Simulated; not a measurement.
System: Al₂Cu, space group P4/mmm (No. 123).

The given structure:
```xyz
6
Lattice="4.0842 0.0000 0.0000 0.0000 4.0842 2.8464 0.0000 -4.0842 2.8464" Properties=species:S:1:pos:R:3 pbc="T T T"
Al    2.0421    0.0000    4.2696
Al    2.0421    0.0000    1.4232
Al    0.0000    2.0421    1.4232
Al    0.0000   -2.0421    1.4232
Cu    0.0000   -4.0842    2.8464
Cu    0.0000    0.0000    2.8464
```

Displacement pattern for amplitude 1 (x, y, z for each atom, in the order of the cell):
| atom | x | y | z |
| --- | --- | --- | --- |
| Al1 | 0.00 | −0.24 | 0.00 |
| Al2 | 0.00 | −0.24 | 0.00 |
| Al3 | 0.00 | 1.00 | 0.00 |
| Al4 | 0.00 | 1.00 | 0.00 |
| Cu5 | 0.00 | −0.32 | 0.00 |
| Cu6 | 0.00 | −0.32 | 0.00 |

Method: a normal mode of the cell frozen into a crystal at growing amplitude, by plane-wave density functional theory with PAW datasets, free energies less that of the undisturbed cell; scalar-relativistic. Level: PBEsol, no spin polarisation.

| setting | value |
| --- | --- |
| wave cutoff | 420 eV |
| k mesh | 12×10×10 |
| occupations | Gaussian |
| smearing width | 0.15 eV |
| k shift | (0, 0, 0) (mesh steps) |
| start | relaxed |

The points at mode amplitude −0.15, −0.05, 0.1 and 0.2 follow from computed ones by symmetry.

What does the calculation give for the energy change against mode amplitude? The mode amplitude takes the values −0.200, −0.150, −0.100, −0.050, 0.000, 0.025, 0.050, 0.075, 0.100, 0.125, 0.150, 0.175, 0.200 Å.

The energy rises on both sides of the starting structure, which is therefore the lowest of these points. The energy change is 673.1 meV/cell at mode amplitude −0.200 Å and 673.1 meV/cell at 0.200 Å; the lowest computed point is at mode amplitude 0.000 Å (0.0 meV/cell). The harmonic force constant k (E = k x²/2 near the start) is 32.4 eV/Å². The phonon wavenumber is 354 cm⁻¹.

| mode amplitude, largest move (Å) | energy change (meV/cell) |
| --- | --- |
| −0.200 | 673.1 |
| −0.150 | 372.6 |
| −0.100 | 163.6 |
| −0.050 | 40.6 |
| 0.000 | 0.0 |
| 0.025 | 10.1 |
| 0.050 | 40.6 |
| 0.075 | 91.7 |
| 0.100 | 163.6 |
| 0.125 | 257.1 |
| 0.150 | 372.6 |
| 0.175 | 511.0 |
| 0.200 | 673.1 |

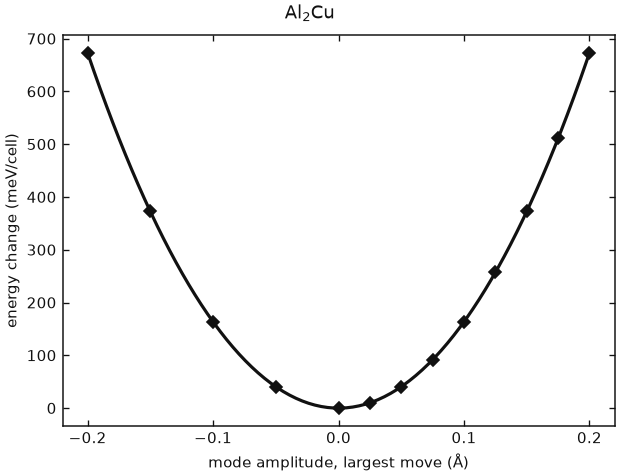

Time and hardware: 9 of the runs behind this (PBEsol single point; inputs of 6 atoms) took 19 to 44 s of wall time each (median 33 s), on 2 threads of Arm Neoverse V1. Launch command: `dft run input.yaml --threads 2 --pin off --max-ram 5120MiB --backend cpu --events-out ev --progress --plain --runs-dir out`. The hosts were shared, so the times are rough. The program was a development build.
